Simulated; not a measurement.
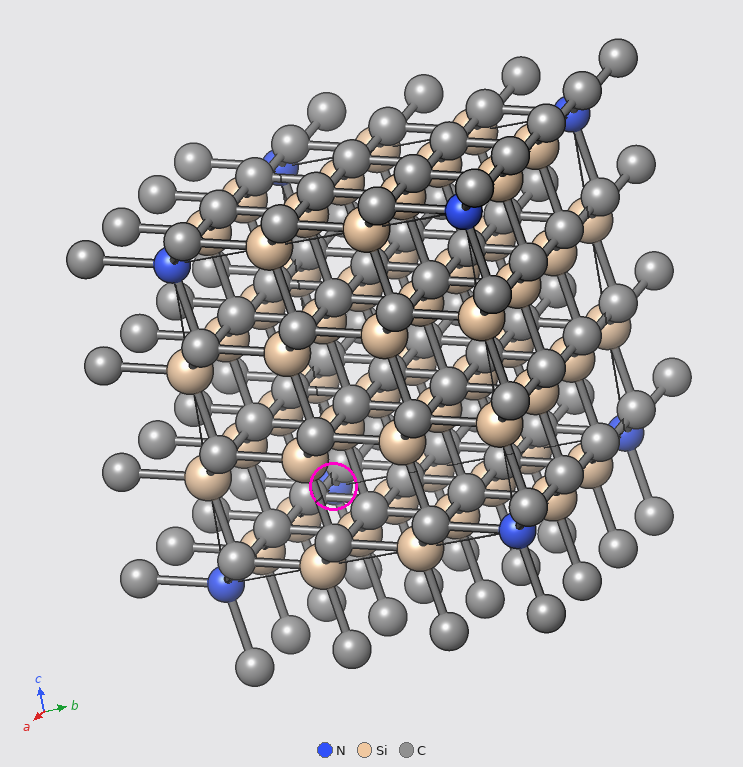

This ball-and-stick model is shown slightly off an axis. Thin lines show the simulation cell, with boundary atoms drawn in all their periodic places. The first bonded neighbours in the surrounding cells are also shown.

A stick is drawn for C–N up to 2.17 Å, C–Si up to 2.17 Å (cut-off distances).

The composition is Si₂₆C₂₇N.

### What lies around Si?

Each Si has four C in a tetrahedral arrangement.

### What extended units do the bonds make?

The bonds build a three-dimensional framework.

### What coordination do the elements have?

From the bonds in the picture, the coordination numbers come out as C 4.

The structure was taken from a structure as deposited in the Crystallography Open Database, repeated into a supercell with a point defect put in. Earlier steps of the study may have refined or changed the cell and positions. A calculation with the program used it as input.

At this level of theory the cell isn't at rest (force components up to 1.0 eV/Å), so its distances can differ from those at equilibrium, the more so the softer the solid.

The run behind this (54 atoms in its input) needed 72 s on one thread of Arm Neoverse V1. Command: `dft run input.yaml --threads 1 --pin off --max-ram 3072MiB --backend cpu --events-out ev --progress --plain --runs-dir out`. The host was shared, and the program was a development build.
